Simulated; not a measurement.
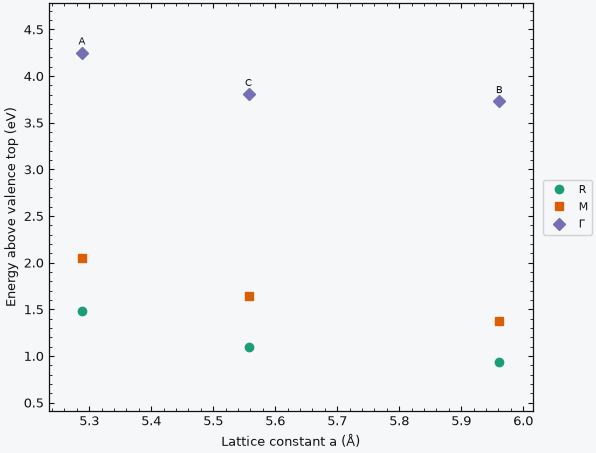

Lowest conduction level at each named k point, counted from the valence-band top at R, for three cubic perovskite-type crystals against the lattice constant, each in a cell relaxed with r2SCAN. All by the program with HSE06, without spin-orbit coupling, no moments; potentials: built-in PAW set.

Question: Which letter is which compound? They are CsGeI₃, CsGeCl₃ and CsGeBr₃.

Answer: A is CsGeCl₃; B is CsGeI₃; C is CsGeBr₃.

Question: How does the value at Γ change from Cl to I?

Answer: CsGeCl₃ 4.25, CsGeBr₃ 3.80 and CsGeI₃ 3.73 eV: it falls by 0.52 eV overall, and CsGeBr₃ and CsGeI₃ lie too close to rank.

Question: With the valence top at R, which of these have their lowest conduction level there too?

Answer: CsGeCl₃, CsGeBr₃ and CsGeI₃ (direct among these points).

| compound | a (Å) | k mesh | R (eV) | M (eV) | Γ (eV) |
| --- | --- | --- | --- | --- | --- |
| CsGeCl₃ | 5.288 | 4×4×4 | 1.48 | 2.05 | 4.25 |
| CsGeBr₃ | 5.557 | 4×4×4 | 1.10 | 1.64 | 3.80 |
| CsGeI₃ | 5.962 | 4×4×4 | 0.94 | 1.38 | 3.73 |

The PAW data sets were made with another functional. Spin-orbit coupling is left out, which matters for I, Br and Ge. CsGeCl₃ and CsGeI₃: the cell was built by a generator and needn't be a form met in nature. CsGeBr₃: the cell comes from a database of computed structures, and whether it is the stable form of this composition wasn't checked.

Time and hardware: 3 timed runs behind this (HSE06 single point; inputs of 5 atoms) needed 63 to 81 s of wall time each, on 2 to 4 threads of Arm Neoverse V1 or Intel Xeon 6975P-C (Granite Rapids), where recorded. Launch command of the longest: `dft run input.yaml --threads 2 --pin off --max-ram 2211MiB --backend cpu --events-out ev --progress --plain --runs-dir out`. Some hosts were shared with other jobs. The program was a development build.
